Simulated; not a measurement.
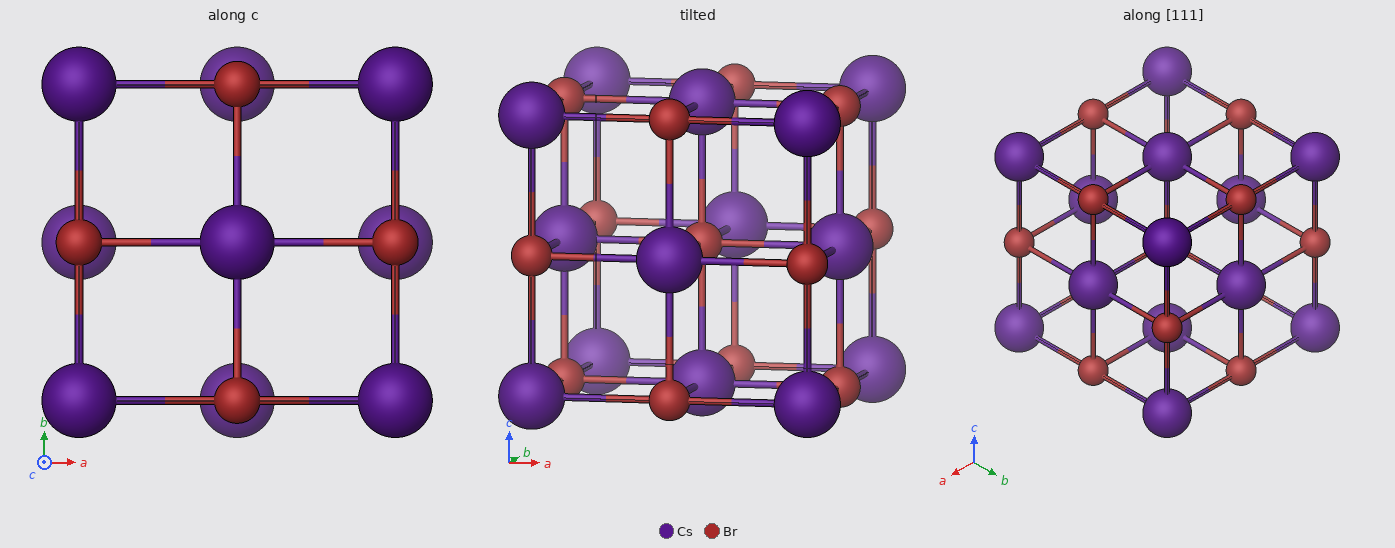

Shown here is a ball-and-stick view of the crystal, taken along the c axis, slightly off an axis and along [111]. One conventional unit cell is framed, with atoms on its boundary repeated.

Counted as bonded: Br–Cs up to 4.53 Å (cut-off distances).

Q: Read off the composition.

A: CsBr. The cell holds 4 Cs, 4 Br, counting shared atoms by their share.

Q: State the space group and its number.

A: Fm-3m (No. 225), with Cs on 4a and Br on 4b.

Q: Name the structure type.

A: Rock salt (NaCl type).

Q: How many neighbours does Br have, and of what kind?

A: Each Br has six Cs in an octahedral arrangement.

Q: Is the bonded network molecular, chain-like, layered or three-dimensional?

A: The bonds build a three-dimensional framework.

Provenance: a structure listed in the Materials Project, with elements exchanged, so it need not be a known form of the compound. What is shown is the relaxed result from DFT PBEsol, scalar-relativistic, plane waves, PAW.

Time and hardware: the PBEsol cell relaxation behind this (2 atoms in its input) needed 7.6 s of wall time on one thread (processor not recorded). The program was a development build.
